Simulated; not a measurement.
## Electronic structure of Ta₂N in real space

```xyz
3
Lattice="-1.4072 -2.5802 0.0000 3.0618 -0.1428 0.0000 0.0000 0.0000 4.4521" Properties=species:S:1:pos:R:3 pbc="T T T"
Ta    0.0825   -1.7678    3.3243
Ta    1.5722   -0.9553    1.1278
N     0.0000    0.0000    0.0000
```

Space group P-1; a point of a scan over the structure, not its minimum; a structure from a database of computed crystals, not necessarily the ambient phase; changed on purpose from its base cell (engineering shear strain xy -0.0933, normal strain along z -0.0700); computed pressure about 30 GPa in this cell; computed without spin polarisation; PAW files of the earlier set (soft_1).

Theory: DFT LDA, scalar-relativistic, plane waves, PAW.

Core electrons are frozen (PAW), and the valence fields are smoothed inside the atomic spheres.

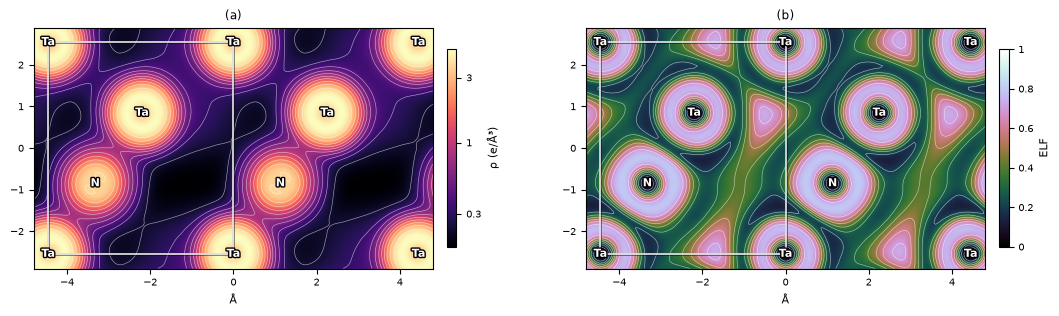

Figure 1. (a) valence pseudo-density; (b) electron localisation function on the (110) plane of the conventional cell.

Question: Read the bonding off the picture.

Answer:
- The section cuts through Ta and N sites.
- Ta–N (2.04 Å): ρ at the midpoint is about 0.83 e/Å³; the ELF peaks at about 0.80 in the valence shell of N, 0.6 Å from its nucleus, and drops to about 0.20 between the two atoms: no localised pair shows between them.
- Ta–Ta (2.78 Å): ρ is about 0.36 e/Å³ halfway; the ELF is about 0.30 at the midpoint.
- Ta–Ta (2.82 Å): ρ at the midpoint is about 0.33 e/Å³; the ELF is about 0.25 at the midpoint; no shared electron pair shows on this line.
- Between the atoms the lowest density in this plane is 0.17 e/Å³.
- The ELF has a maximum of about 0.75 in the space between the atoms, 1.7 Å from four Ta atoms, on no atom or two-centre bond.
- The features right at Ta lie inside the PAW spheres, where the map follows smoothed inner orbitals and isn't to be read closely.

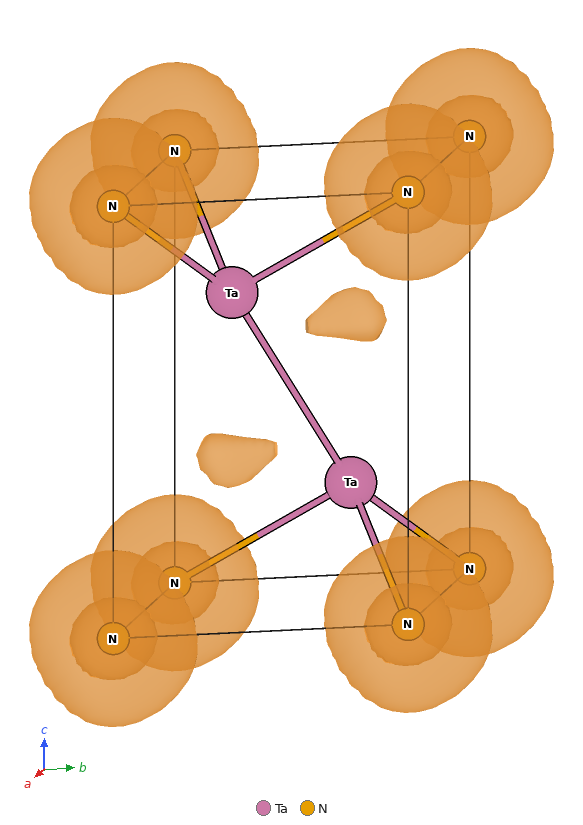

Figure 2. Isosurface of the electron localisation function at 0.65 (orange), seen slightly off an axis. Core shells and regions of very low density are left out. Sticks mark near contacts.

Question: Identify the bonds, lone pairs and shells in this picture.

Answer: The surface consists of one region wrapped around N (its valence shell) and two pockets between the atoms, centred on no nucleus (multi-centre or interstitial), counted in one cell of 3 atoms. Regions shared between cells count once.

Question: Does the calculation give a band gap?

Answer: It has no gap at the Fermi level in this calculation; for some compounds with open d or f shells that is a failure of the functional, or of the magnetic order tried, and not a property.

Run time: the LDA single point behind this (3 atoms in its input) took 50 s of wall time on 2 threads of Arm Neoverse N1, with a peak memory of 0.85 GiB. Command: `dft run input.yaml --threads 2 --pin off --max-ram 4096MiB --backend cpu --events-out ev --progress --plain --runs-dir out`. The host was shared with other jobs. The program was a development build.
